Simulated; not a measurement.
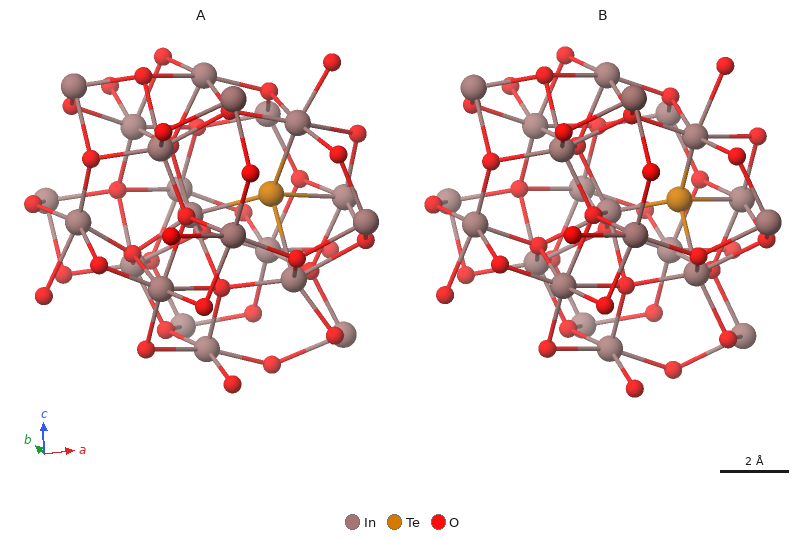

Two geometries of a defect cell of composition In$_{16}$TeO$_{23}$, drawn at one scale. One is the start of a relaxation, the other its converged end. Style: ball-and-stick. Shown: the atoms within 5.8 Å of the atom that moves most (axes of the cell of the calculation (origin shifted)), slightly off an axis.

These are results of DFT PBE, scalar-relativistic, plane waves, PAW, not measurements. Set-up: plane-wave cutoff 420 eV; k-point mesh 2 × 2 × 2; occupations gaussian; smearing width 0.02 eV; mesh shifted by (0.5, 0.5, 0.5); no spin polarisation; atoms relaxed in a fixed cell; force threshold 0.03 eV/Å; at most 40 steps.

### Which one is relaxed?

Structure A is the relaxed one. After 7 accepted moves (8 points after the start) the energy has fallen by 7.249 eV per cell of the calculation. The largest force component goes from 12 to 0.021 eV/Å. 1 step only repeated the SCF at the same geometry. The largest moves, 0.50 Å, are those of In atoms. By element the largest moves are In 0.50 Å, O 0.29 Å, Te 0.25 Å. The lattice vectors keep their values. Among the contacts that change: In–Te 2.156 → 2.531 Å, In–Te 2.288 → 2.647 Å, In–O 2.288 → 2.056 Å, In–O 2.288 → 2.426 Å. Bond angles that change, for instance: In–O–In 131.4° → 114.5°, O–In–O 90.2° → 107.0°, Te–In–O 104.6° → 89.9°.

Limits of the set-up: the periodic images lie only 8.1 Å apart, so the values are limited by the cell's size.

The PBE relaxation behind this (40 atoms in its input) took 2.2 min of wall time on 8 threads of Arm Neoverse V1, with a peak memory of 2 GiB. Launch command: `dft run input.yaml --threads 8 --pin off --max-ram 16384MiB --backend cpu --events-out ev --progress --plain --runs-dir out`. The host was shared with other jobs. The program was a development build.
